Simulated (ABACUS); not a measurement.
# Electronic-structure run of HfO$_{2}$ (part 2 of 2)

Continued. System: HfO$_{2}$ (6 atoms in the cell). Method: Kohn-Sham DFT of a periodic cell, r2SCAN, SG15 ONCV 1.2 PBE, no spin polarisation (ABACUS 3.10.1); cutoff 1319.75 eV, 5×5×3 k-mesh, fermi-dirac of 0.05 eV. The structure derives from a Materials Project entry.

Geometry of the input (Å; fractional positions):
```
3.5580  0.0000  0.0000
0.0000  3.5580  0.0000
0.0000  0.0000  5.1719
Hf 0.0000  0.0000  0.0000
Hf 0.5000  0.5000  0.5000
O  0.0000  0.5000  0.1972
O  0.5000  0.0000  0.3028
O  0.5000  0.0000  0.8028
O  0.0000  0.5000  0.6972
```

## What the program printed, continued
```
----------------------------------------------------------
 E_KohnSham     -1021.2133137474     -13894.3199404264
 E_Harris       -1021.1575458797     -13893.5611796603
 E_Fermi        1.3983413733         19.0254104263
----------------------------------------------------------

 PW ALGORITHM --------------- ION=   1  ELEC=   6--------------------------------

 Density error is 6.89235587475e-06
                          Error Threshold = 7.91450820293e-07
----------------------------------------------------------
     Energy           Rydberg                 eV
----------------------------------------------------------
 E_KohnSham     -1021.2134189949     -13894.3213723925
 E_Harris       -1021.1868742752     -13893.9602129517
 E_Fermi        1.3987458524         19.0309136460
----------------------------------------------------------

 PW ALGORITHM --------------- ION=   1  ELEC=   7--------------------------------

 Density error is 1.02732497413e-06
                          Error Threshold = 9.06888930888e-09
----------------------------------------------------------
     Energy           Rydberg                 eV
----------------------------------------------------------
 E_KohnSham     -1021.2134221243     -13894.3214149702
 E_Harris       -1021.2241269035     -13894.4670609630
 E_Fermi        1.3991136666         19.0359180150
----------------------------------------------------------

 PW ALGORITHM --------------- ION=   1  ELEC=   8--------------------------------

 Density error is 1.21726647715e-07
                          Error Threshold = 1.35174338701e-09
----------------------------------------------------------
     Energy           Rydberg                 eV
----------------------------------------------------------
 E_KohnSham     -1021.2134222217     -13894.3214162944
 E_Harris       -1021.2108419491     -13894.2863098851
 E_Fermi        1.3990419921         19.0349428338
----------------------------------------------------------

 PW ALGORITHM --------------- ION=   1  ELEC=   9--------------------------------

 Density error is 5.77996287293e-09
                          Error Threshold = 1.6016664173e-10
----------------------------------------------------------
     Energy           Rydberg                 eV
----------------------------------------------------------
 E_KohnSham     -1021.2134222301     -13894.3214164090
 E_KS(sigma->0) -1021.2134222301     -13894.3214164090
 E_Harris       -1021.2138292358     -13894.3269540059
 E_band         18.5500059520        252.3857788813
 E_one_elec     -331.5272522881      -4510.6596734011
 E_Hartree      246.1958246721       3349.6660393498
 E_xc           -103.3063298952      -1405.5547260420
 E_Ewald        -832.5756647190      -11327.7730563155
 E_entropy(-TS) -0.0000000000        -0.0000000000
 E_descf        0.0000000000         0.0000000000
 E_exx          0.0000000000         0.0000000000
 E_Fermi        1.3990592945         19.0351782454
----------------------------------------------------------

 charge density convergence is achieved
 final etot is -13894.321416 eV
 EFERMI = 19.035178245 eV
The vacuum level is 17.348844314 eV

 STATE ENERGY(eV) AND OCCUPATIONS    NSPIN == 1
 1/12 kpoint (Cartesian) = 0.0000 0.0000 0.0000 (1783 pws)
       1       -44.8183      0.0266667
       2       -44.8017      0.0266667
       3       -13.2811      0.0266667
       4       -12.9011      0.0266667
       5       -12.9011      0.0266667
       6       -12.8674      0.0266667
       7       -12.7986      0.0266667
       8       -12.7986      0.0266667
       9       -1.72961      0.0266667
      10      -0.180791      0.0266667
      11       0.116554      0.0266667
      12       0.647473      0.0266667
      13        8.01956      0.0266667
      14        8.04232      0.0266667
      15        8.04232      0.0266667
      16        8.05448      0.0266667
      17        8.05448      0.0266667
      18        8.09209      0.0266667
      19        8.11721      0.0266667
      20        8.14615      0.0266667
      21        8.14648      0.0266667
      22        8.14648      0.0266667
      23        8.15554      0.0266667
      24        8.16569      0.0266667
      25        8.16569      0.0266667
      26        8.35239      0.0266667
      27        12.1158      0.0266667
      28        12.6158      0.0266667
      29        12.8148      0.0266667
      30        12.8148      0.0266667
      31        14.7703      0.0266667
      32        14.7703      0.0266667
      33        16.1000      0.0266667
      34        16.1000      0.0266667
      35        16.8076      0.0266667
      36        17.3574      0.0266667
      37        17.4370      0.0266667
      38        17.4370      0.0266667
      39        22.3794    2.39056e-31
      40        22.5258    1.27849e-32
      41        23.6867    1.05549e-42
      42        23.7193    5.49690e-43
      43        24.6447    5.03350e-51
      44        25.3078    8.76227e-57
      45        26.7243    4.35218e-69
      46        26.7243    4.35218e-69
      47        28.5774    3.49173e-85
      48        28.5774    3.49173e-85
      49        29.0794        0.00000
      50        32.0884        0.00000
      51        32.1121        0.00000
      52        33.2134        0.00000

 2/12 kpoint (Cartesian) = 0.056211 0.0000 0.0000 (1783 pws)
       1       -44.8148       0.106667
       2       -44.8014       0.106667
       3       -13.2275       0.106667
       4       -13.0000       0.106667
       5       -12.9129       0.106667
       6       -12.8871       0.106667
       7       -12.8834       0.106667
       8       -12.8041       0.106667
       9       -1.39462       0.106667
      10      -0.114896       0.106667
      11       0.103707       0.106667
      12       0.529610       0.106667
      13        8.01099       0.106667
      14        8.04574       0.106667
      15        8.04636       0.106667
      16        8.05545       0.106667
      17        8.06854       0.106667
      18        8.07999       0.106667
      19        8.11509       0.106667
      20        8.13376       0.106667
      21        8.13600       0.106667
      22        8.14708       0.106667
      23        8.15761       0.106667
      24        8.15825       0.106667
      25        8.16821       0.106667
      26        8.29968       0.106667
      27        12.1249       0.106667
      28        12.7784       0.106667
      29        13.0919       0.106667
      30        13.8106       0.106667
      31        14.3519       0.106667
      32        14.7970       0.106667
      33        15.7455       0.106667
      34        15.8314       0.106667
      35        16.7482       0.106667
      36        16.7708       0.106667
      37        17.2359       0.106667
      38        17.4157       0.106667
      39        22.8415    9.26043e-35
      40        22.9815    5.63613e-36
      41        23.4413    5.70870e-40
      42        23.7401    1.45033e-42
      43        25.4733    1.28027e-57
      44        25.5415    3.27515e-58
      45        26.1472    1.79210e-63
      46        26.7810    5.60524e-69
      47        27.6362    2.09179e-76
      48        28.3720    8.49247e-83
      49        28.6045    8.12459e-85
      50        31.2962        0.00000
      51        32.2568        0.00000
      52        33.3934        0.00000

 3/12 kpoint (Cartesian) = 0.11242 0.0000 0.0000 (1805 pws)
       1       -44.8076       0.106667
       2       -44.8024       0.106667
       3       -13.1370       0.106667
       4       -13.1301       0.106667
       5       -13.0679       0.106667
       6       -12.9598       0.106667
       7       -12.8545       0.106667
       8       -12.8228       0.106667
       9      -0.709426       0.106667
      10      -0.223306       0.106667
      11       0.149911       0.106667
      12       0.331020       0.106667
      13        8.01479       0.106667
      14        8.04071       0.106667
      15        8.05345       0.106667
      16        8.05643       0.106667
      17        8.06811       0.106667
      18        8.07731       0.106667
      19        8.11321       0.106667
      20        8.11948       0.106667
      21        8.12463       0.106667
      22        8.12496       0.106667
      23        8.16666       0.106667
      24        8.16932       0.106667
      25        8.17231       0.106667
      26        8.20836       0.106667
      27        12.7934       0.106667
      28        12.9582       0.106667
      29        13.8516       0.106667
      30        13.9376       0.106667
      31        14.8671       0.106667
      32        14.9270       0.106667
      33        15.0145       0.106667
      34        15.4585       0.106667
      35        15.6673       0.106667
      36        16.4576       0.106667
      37        17.2433       0.106667
      38        17.4042       0.106667
      39        22.8230    1.34098e-34
      40        22.9157    2.09838e-35
      41        23.6774    5.08214e-42
      42        23.8021    4.19585e-43
      43        25.0251    1.00062e-53
      44        25.7211    9.01146e-60
      45        26.5953    2.29792e-67
      46        26.9464    2.05132e-70
      47        27.1007    9.37779e-72
      48        27.7731    1.35442e-77
      49        29.0282    1.69587e-88
      50        30.3141        0.00000
      51        31.6669        0.00000
      52        32.2858        0.00000

 4/12 kpoint (Cartesian) = 0.056211 0.056211 0.0000 (1779 pws)
       1       -44.8116       0.106667
       2       -44.8007       0.106667
       3       -13.1800       0.106667
       4       -13.0422       0.106667
       5       -12.9757       0.106667
       6       -12.9314       0.106667
       7       -12.8923       0.106667
       8       -12.8550       0.106667
       9       -1.07013       0.106667
      10   -0.000494219       0.106667
      11      0.0762710       0.106667
      12       0.409683       0.106667
      13        8.00856       0.106667
      14        8.04704       0.106667
      15        8.04963       0.106667
      16        8.05751       0.106667
      17        8.07298       0.106667
      18        8.07495       0.106667
      19        8.11259       0.106667
      20        8.12560       0.106667
      21        8.13292       0.106667
      22        8.15034       0.106667
      23        8.15387       0.106667
      24        8.15387       0.106667
      25        8.15990       0.106667
      26        8.25638       0.106667
      27        12.3793       0.106667
      28        13.0207       0.106667
      29        13.2535       0.106667
      30        13.5213       0.106667
      31        14.6643       0.106667
      32        14.7137       0.106667
      33        15.1671       0.106667
      34        15.6216       0.106667
      35        16.4935       0.106667
      36        17.1444       0.106667
      37        17.3675       0.106667
      38        17.4558       0.106667
      39        23.1595    1.60032e-37
      40        23.1893    8.82145e-38
      41        23.4692    3.26967e-40
      42        23.6168    1.70747e-41
      43        25.6527    3.54188e-59
      44        25.6537    3.46683e-59
      45        26.0648    9.31474e-63
      46        26.8137    2.91589e-69
      47        27.2794    2.62582e-73
      48        27.6678    1.11244e-76
      49        28.0802    2.91109e-80
      50        31.3214        0.00000
      51        33.1084        0.00000
      52        33.3893        0.00000

 5/12 kpoint (Cartesian) = 0.11242 0.056211 0.0000 (1793 pws)
       1       -44.8052       0.213333
       2       -44.8010       0.213333
       3       -13.1630       0.213333
       4       -13.1429       0.213333
       5       -13.0635       0.213333
       6       -12.9618       0.213333
       7       -12.9094       0.213333
       8       -12.8853       0.213333
       9      -0.424437       0.213333
      10     -0.0238737       0.213333
      11      0.0885985       0.213333
      12       0.240109       0.213333
      13        8.01428       0.213333
      14        8.03653       0.213333
      15        8.05640       0.213333
      16        8.06081       0.213333
      17        8.07061       0.213333
      18        8.07796       0.213333
      19        8.10896       0.213333
      20        8.11365       0.213333
      21        8.12763       0.213333
      22        8.13318       0.213333
      23        8.14394       0.213333
      24        8.16282       0.213333
      25        8.16882       0.213333
      26        8.18667       0.213333
      27        12.8977       0.213333
      28        13.1485       0.213333
      29        13.2065       0.213333
      30        13.6712       0.213333
      31        13.9148       0.213333
      32        14.8692       0.213333
      33        15.5232       0.213333
      34        16.1192       0.213333
      35        16.2556       0.213333
      36        16.9601       0.213333
      37        17.1637       0.213333
      38        17.3561       0.213333
      39        23.1660    2.81060e-37
      40        23.2156    1.04347e-37
      41        23.5319    1.86749e-40
      42        23.5873    6.16507e-41
      43        25.1120    3.51817e-54
      44        25.7114    2.18745e-59
      45        26.2498    4.61299e-64
      46        26.5062    2.73296e-66
      47        26.9696    2.58193e-70
      48        27.1196    1.28446e-71
      49        29.0163    4.30898e-88
      50        30.8680        0.00000
      51        32.5434        0.00000
      52        32.7727        0.00000

 6/12 kpoint (Cartesian) = 0.11242 0.11242 0.0000 (1778 pws)
       1       -44.8009       0.106667
       2       -44.7991       0.106667
       3       -13.2451       0.106667
       4       -13.2367       0.106667
       5       -13.0116       0.106667
       6       -12.9755       0.106667
       7       -12.9496       0.106667
       8       -12.9448       0.106667
       9    0.000124280       0.106667
      10      0.0453731       0.106667
      11       0.102912       0.106667
      12       0.277442       0.106667
      13        8.01643       0.106667
      14        8.02595       0.106667
      15        8.06689       0.106667
      16        8.07049       0.106667
      17        8.07452       0.106667
      18        8.07742       0.106667
      19        8.10360       0.106667
      20        8.10544       0.106667
      21        8.11460       0.106667
      22        8.11528       0.106667
      23        8.13772       0.106667
      24        8.14352       0.106667
      25        8.17220       0.106667
      26        8.17838       0.106667
      27        11.9766       0.106667
      28        12.1478       0.106667
      29        14.1186       0.106667
      30        14.1604       0.106667
      31        14.2501       0.106667
      32        14.7193       0.106667
      33        16.0309       0.106667
      34        16.5809       0.106667
      35        16.7157       0.106667
      36        16.8530       0.106667
      37        17.0390       0.106667
      38        17.1367       0.106667
      39        23.3079    8.23700e-39
      40        23.4450    5.31157e-40
      41        23.6296    1.32150e-41
      42        23.6560    7.80216e-42
      43        24.9321    6.43305e-53
      44        25.5747    1.68551e-58
      45        25.6117    8.03626e-59
      46        25.6429    4.30662e-59
      47        26.5750    3.45112e-67
      48        26.9813    1.02066e-70
      49        30.2362        0.00000
      50        32.3315        0.00000
      51        33.1531        0.00000
      52        33.6937        0.00000

[... levels at 6 further k points ...]

------------------------------------------------------------------------------------------
 TOTAL-FORCE (eV/Angstrom)
------------------------------------------------------------------------------------------
                       Hf1         0.0000000000         0.0000000000         0.0000000000
                       Hf2         0.0000000000         0.0000000000         0.0000000000
                        O1         0.0000000000         0.0000000000        -0.0988841609
                        O2         0.0000000000         0.0000000000         0.0988841609
                        O3         0.0000000000         0.0000000000         0.0988841609
                        O4         0.0000000000         0.0000000000        -0.0988841609
------------------------------------------------------------------------------------------

----------------------------------------------------------------
 TOTAL-STRESS (KBAR)
----------------------------------------------------------------
       -32.2721498398         0.0000000000         0.0000000000
         0.0000000000       -32.2721498398         0.0000000000
         0.0000000000         0.0000000000       -27.9383810740
----------------------------------------------------------------
 TOTAL-PRESSURE: -30.827560 KBAR

 --------------------------------------------
 !FINAL_ETOT_IS -13894.3214164089640690 eV
 --------------------------------------------
```

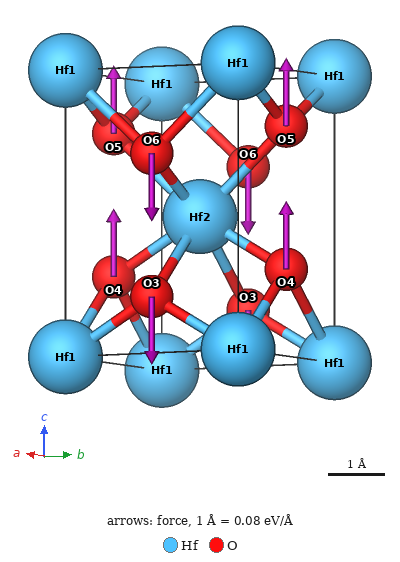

**Figure 1.** Forces on the atoms as pink arrows (ball-and-stick view of the cell of the calculation, seen at an oblique angle; atoms are numbered from 1 in the order of the input). The largest act on all 4 O atoms (0.10 eV/Å). The geometry is not a stationary point of this energy.

## Summary

```tsv
quantity	value
outcome	converged
space group (tolerance 0.01 Å)	P4₂/nmc (137)
electrons treated	76
free energy	−13894.3214 eV
Fermi energy	19.035 eV
gap on the k-point mesh	4.89 eV
pressure	−3.08 GPa
largest force (length of the vector)	0.099 eV/Å
```

## Remarks

Spin–orbit coupling is left out, which matters for Hf.

Hardware used: 4 MPI ranks of Intel Xeon Platinum 8375C (Ice Lake). The host was shared with other jobs.
